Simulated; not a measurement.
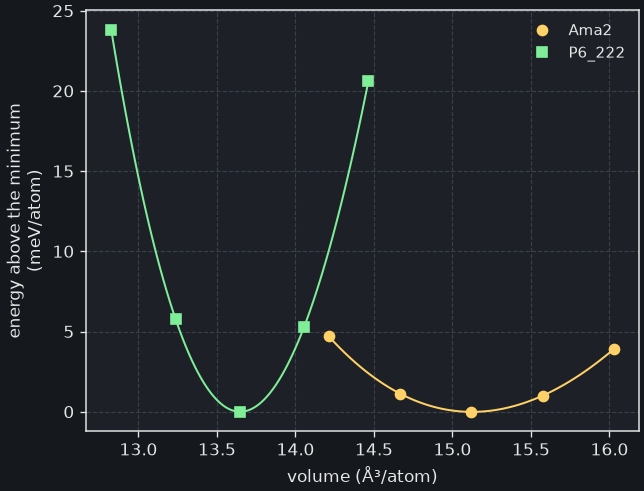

Caption: Energy above the minimum against volume, with one curve for each structure, for SiO₂. Each energy curve has its own zero, so the curves don't rank the structures.

Settings that differ: Ama2: k mesh 4×6×6; P6_222: k mesh 6×6×4.

The fitted equilibrium volumes, smallest first, are P6_222 13.65, Ama2 15.12 Å³/atom. The fitted bulk moduli, smallest first, are Ama2 25, P6_222 144 GPa.

Method: third-order Birch-Murnaghan fit to density functional energies at scaled volumes of the given relaxed cell, shape and atoms relaxed at each volume; energies count from the fitted minimum; plane waves with PAW datasets, Γ-centred k mesh. Level: r2SCAN, no spin polarisation.

- wave cutoff: 500 eV
- occupations: Gaussian
- smearing width: 0.02 eV

Timing: 10 of the runs behind this (inputs of 9 to 12 atoms) took 39 s to 3.1 min of wall time each (median 75 s), on 2 threads of Arm Neoverse V1 or Intel Xeon Platinum 8375C (Ice Lake). The hosts were shared, so the times are rough. The program was a development build.
